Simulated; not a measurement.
System: ReH8N2Cl6.

Space group Fm-3m; not relaxed (largest force 0.4 eV/Å); spin-polarised. Net moment 3.0 μB in the 17-atom cell of the calculation; other magnetic orders weren't tried. Spin-orbit coupling, left out here, splits and shifts the levels of such heavy elements, by tenths of an eV up to several eV. The cell comes from a database of computed structures, not from a measurement.

ReH8N2Cl6, 68 atoms, a = 10.02 Å, b = 10.02 Å, c = 10.02 Å, α = 90.00°, β = 90.00°, γ = 90.00°.

These are results of DFT PBEsol, scalar-relativistic, plane waves, PAW, not measurements.

Q: What makes up the frontier states of this crystal?

A: It is gapped, with a Kohn–Sham gap of 0.87 eV on the k-point mesh.
The top of the valence band: Re 5d (60 %) and Cl 3p (40 %) by Löwdin projection on a minimal orbital set; in space Cl about 50 %, Re about 50 %, H little and N little.
The bottom of the conduction band: Re 5d (75 %) and Cl 3p (25 %) by Löwdin projection on a minimal orbital set; in space Re about 55 %, Cl about 45 %, H little and N little. The two measures disagree here: the projection uses a minimal set of atomic orbitals, while the spatial cells share out diffuse density by volume.

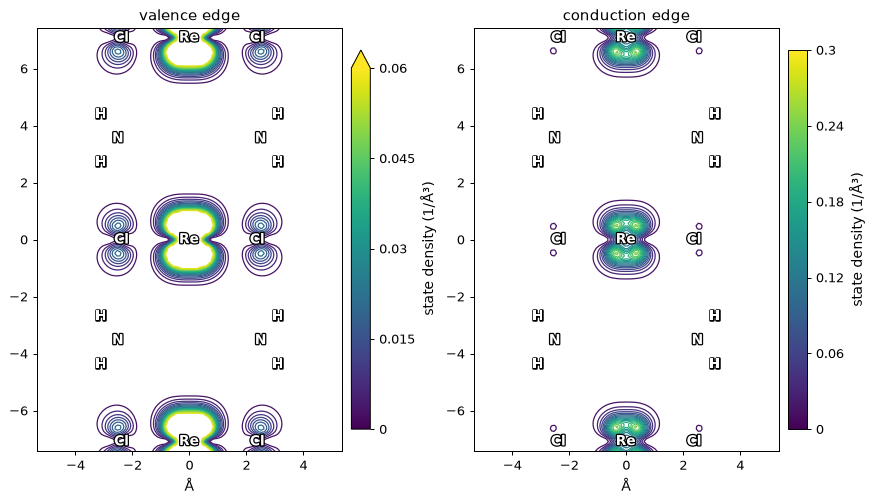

Computed densities of these states (windows −0.6 to 0.0 eV and +0.9 to +1.5 eV about the valence-band maximum) on the (011) plane of the conventional cell.

In a PAW calculation such maps are meaningful between the atoms, not at the nuclei.

Time and hardware: of two timed runs behind this (inputs of 17 atoms), the shorter needed 16 s of wall time and the longer 89 s, on 4 threads of Arm Neoverse N1. Launch command: `dft run input.yaml --threads 4 --pin off --max-ram 8192MiB --backend cpu --events-out ev --progress --plain --runs-dir out`. The hosts were shared with other jobs. The program was a development build.
